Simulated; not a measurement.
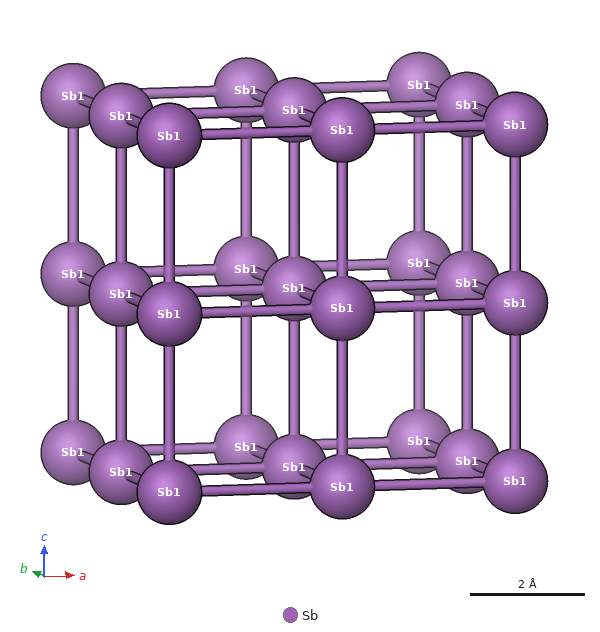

Reference structure: a symmetric starting cell of Sb. The picture is a ball-and-stick view of the cell of the calculation, repeated 2 × 2 × 2 with one cell outlined, seen slightly off an axis.

Level of theory: DFT r2SCAN, scalar-relativistic, plane waves, PAW. Set-up: plane-wave cutoff 500 eV; k-point mesh 14 × 14 × 14; occupations gaussian; smearing width 0.1 eV; no spin polarisation.

The variant: All lengths are scaled by +4.6 % (volume +14.3 %), the atoms keeping their fractional coordinates. No relaxation follows. The starting cell wasn't computed here and needn't be at equilibrium, so pressure and forces aren't due to the change alone.

Question: What is the effect?

Answer: Some distances before and after: Sb–Sb 3.160 → 3.304 Å. The space group stays Pm-3m (No. 221). The pressure is −7.7 GPa (not all of it need come from the change, since the unchanged cell can be under pressure at this level too). All forces vanish by symmetry.

The changed structure in the same view:

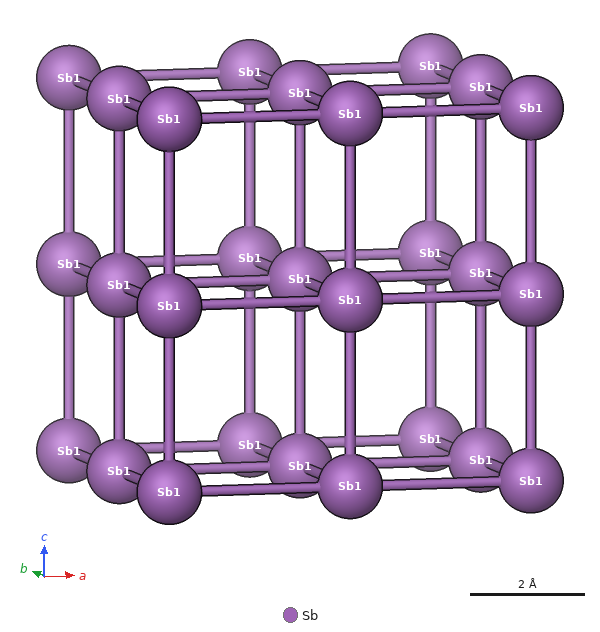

The r2SCAN single point behind this needed 6.7 s (wall time) on one thread (processor not recorded). Launch command: `dft run input.yaml --threads 1 --pin off --max-ram 1331MiB --backend cpu --events-out ev --progress --plain --runs-dir out`. The program was a development build.
